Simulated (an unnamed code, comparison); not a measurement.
System: CuH₃NCl, space group I2_13 (No. 199).

Starting cell:
```xyz
24
Lattice="-4.1780 4.1780 4.1780 4.1780 -4.1780 4.1780 4.1780 4.1780 -4.1780" Properties=species:S:1:pos:R:3 pbc="T T T"
Cu    3.1860    3.1860    3.1860
Cu    5.1700   -0.9920    0.9920
Cu    0.9920    5.1700   -0.9920
Cu   -0.9920    0.9920    5.1700
H     0.6869   -0.4524    0.7513
H     0.6869    0.4524    3.4267
H     3.7256    3.4267   -0.6869
H     3.4267   -0.6869    3.7256
H    -0.6869    4.6304    0.7513
H     0.7513   -0.6869    4.6304
H     0.4524    3.4267    0.6869
H     4.6304    0.7513   -0.6869
H     0.7513    0.6869   -0.4524
H    -0.6869    3.7256    3.4267
H     3.4267    0.6869    0.4524
H    -0.4524    0.7513    0.6869
N     4.0683    0.1097   -0.1097
N     0.1097    0.1097    0.1097
N     0.1097   -0.1097    4.0683
N    -0.1097    4.0683    0.1097
Cl    1.9624    1.9624    1.9624
Cl    1.9624   -1.9624    2.2156
Cl    2.2156    1.9624   -1.9624
Cl   -1.9624    2.2156    1.9624
```

Method: density functional and related methods for the ideal system with static nuclei, beside a published experiment (unnamed code).

method LDA; wave cutoff 420 eV; k mesh 6x6x6.

The measurement: FTIR; powder.

Where a cell is printed it is the start; the values come from the cell relaxed at the level named.

What does the calculation give for the comparison of calculated and measured values of the phonon frequency? The cases: T no.15; T no.17; T no.16; T no.14; T no.12.

The mean deviation, computed less measured, is −20 cm⁻¹ and the mean absolute deviation 20 cm⁻¹; every computed value is too low. The largest miss is that of T no.17: 3250 computed against 3295 cm⁻¹ measured. The values, computed (measured): T no.15 3159 (3160); T no.17 3250 (3295); T no.16 3232 (3241); T no.14 1564 (1594); T no.12 1227 (1240).

```tsv
value	computed phonon frequency (cm⁻¹)	measured
T no.15	3159	3160
T no.17	3250	3295
T no.16	3232	3241
T no.14	1564	1594
T no.12	1227	1240
```

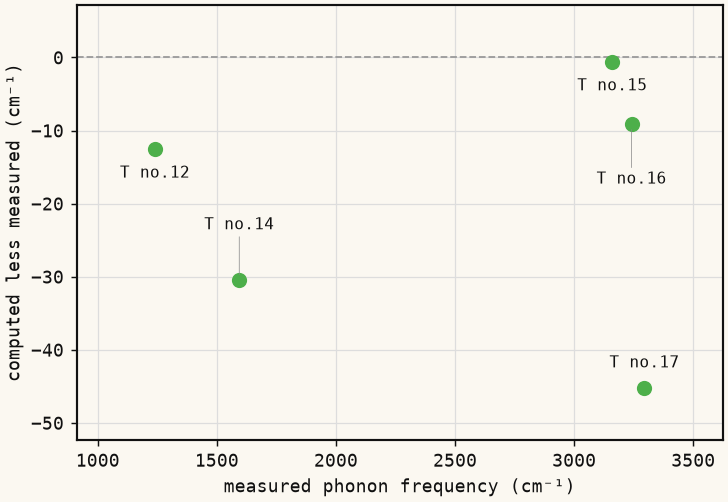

The deviations are plotted against the measured values.

Caveats: about the measurement of T no.15: two-phase sample with Cu3N; the only infrared-active level of the symmetric N–H stretch; computed harmonic, measured anharmonic; about the measurement of T no.17: two-phase sample with Cu3N; upper of the two infrared-active asymmetric stretches, matched by rank; computed harmonic, measured fundamental; about the measurement of T no.16: two-phase sample with Cu3N; lower of the two infrared-active asymmetric stretches, matched by rank; computed harmonic, measured fundamental; about the measurement of T no.14: two-phase sample with Cu3N; of the two T levels of this deformation only this one has noticeable infrared strength; computed harmonic, measured fundamental; about the measurement of T no.12: two-phase sample with Cu3N; the only infrared-active level of the symmetric NH₃ deformation; computed harmonic, measured fundamental.

Notes kept with the whole set of runs made for this paper; some concern runs or levels that aren't shown here:
- Plain PBE (with or without D3, U or spin-orbit coupling) is not among the levels shown.
- r2SCAN is not among the levels shown.

Cost: 4 of the runs behind this (unnamed code) took 33 s to 38 min of wall time each, on 8 threads of AMD EPYC (Zen 3) or Intel Xeon at 2.5 GHz (Skylake/Cascade Lake). Among them: LDA cell relaxation (24 atoms), 33 s; LDA phonon run, 18 min. Launch command: `dft run input.yaml --threads 8 --pin off --max-ram 22528MiB --backend cpu --events-out ev --progress --plain --runs-dir out`. The times give a sense of scale, and aren't a controlled comparison. The hosts were shared, and the unnamed code was a development build.
